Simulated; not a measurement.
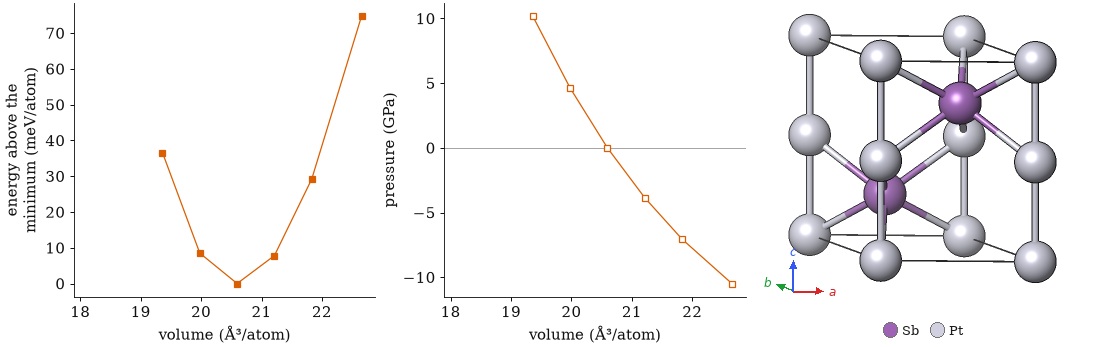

The figure shows the energy above the minimum and pressure against volume for SbPt, space group P6_3/mmc (No. 194). The conventional cell is drawn beside the plot.

Cell as given: a = 4.171 Å, b = 4.171 Å, c = 5.468 Å, α = 90.00°, β = 90.00°, γ = 120.00°; 4 atoms.

How it was computed, with an electronic-structure code: third-order Birch-Murnaghan fit to density functional energies at scaled volumes of the given relaxed cell, shape and atoms relaxed at each volume (as far as symmetry leaves them free); energies count from the fitted minimum; plane waves with PAW datasets, Γ-centred k mesh. Level: PBEsol, no spin polarisation.

- wave cutoff: 420 eV
- k mesh: 12×12×8
- occupations: Gaussian
- smearing width: 0.1 eV

The points at volume 18.124 Å³/atom and 18.742 Å³/atom are left out of the plot. What values does the calculation give there?

```tsv
volume (Å³/atom)	energy above the minimum (meV/atom)	pressure (GPa)
18.124	168.4	24.89
18.742	88.3	16.86
```

Wall-clock times with 4 atoms in the input, where recorded: PBEsol fixed-volume relaxation (7 runs), 53 to 74 s each; PBEsol cell relaxation, 81 s. They ran on one thread of Arm Neoverse V1. The times give a sense of scale, and aren't a controlled comparison. The hosts were shared, so the times are rough. The program was a development build.
